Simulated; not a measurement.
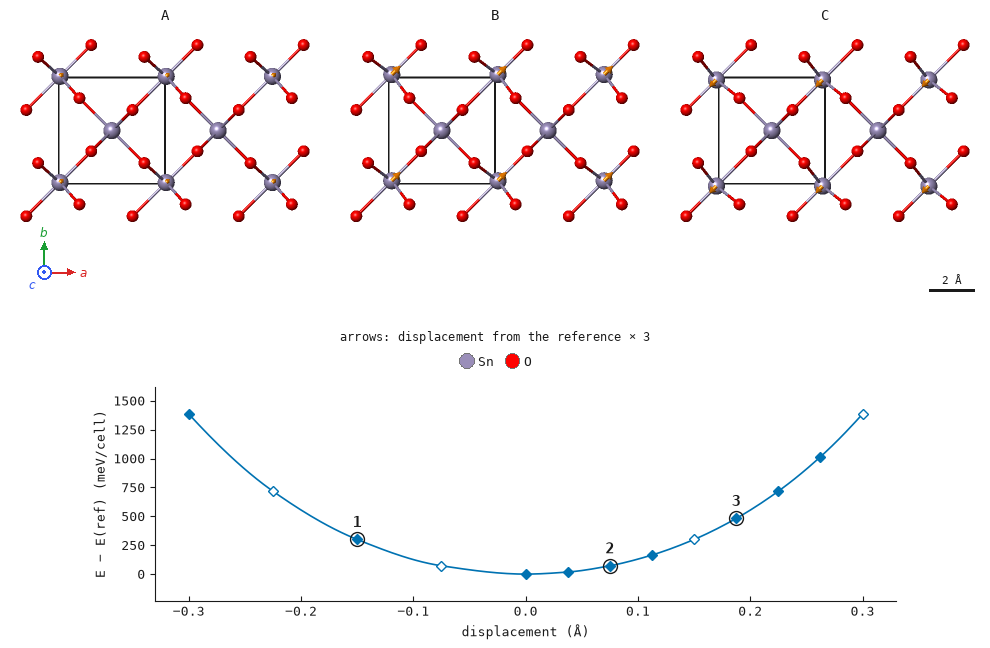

A crystal of SnO2 (P4_2/mnm): a Sn atom (one in each cell of 6 atoms) is moved towards the nearest copy of atom 3 (O) at 2.048 Å, all else fixed. The frames are shuffled; the numbered points of the plot belong to them. Hollow markers are points alike by symmetry, not computed again. Style: ball-and-stick. Shown: the cell of the calculation, repeated 2 × 1 × 2 with one cell outlined, along the c axis. Orange arrows: displacements from the reference.

Theory: DFT r2SCAN, scalar-relativistic, plane waves, PAW. (plane-wave cutoff 500 eV; k-point mesh 6 × 6 × 8; occupations gaussian; smearing width 0.05 eV; no spin polarisation). Energies (free energies at the smearing named) are counted from the cell as listed in its source, which wasn't relaxed.

Q: Match the frames to the points.

A: Point 1 is frame C (the displacement −0.15 Å, 300 meV/cell); 2 is frame A (the displacement 0.075 Å, 72 meV/cell); 3 is frame B (the displacement 0.1875 Å, 482 meV/cell). The lowest computed point lies at the displacement 0.00 Å (0 meV/cell). The curvature at zero is about 26 eV/Å². The well is symmetric. At the highest point the shortest interatomic distance is 1.75 Å, against 2.05 Å in the reference. The distortion takes the space group from P4_2/mnm to Amm2.

Run times: 9 of the runs behind this (r2SCAN single point; inputs of 6 atoms) took 8.9 to 25 s of wall time each (median 18 s), on 2 threads of Arm Neoverse V1. Launch command: `dft run input.yaml --threads 2 --pin off --max-ram 5120MiB --backend cpu --events-out ev --progress --plain --runs-dir out`. The hosts were shared, and the program was a development build.
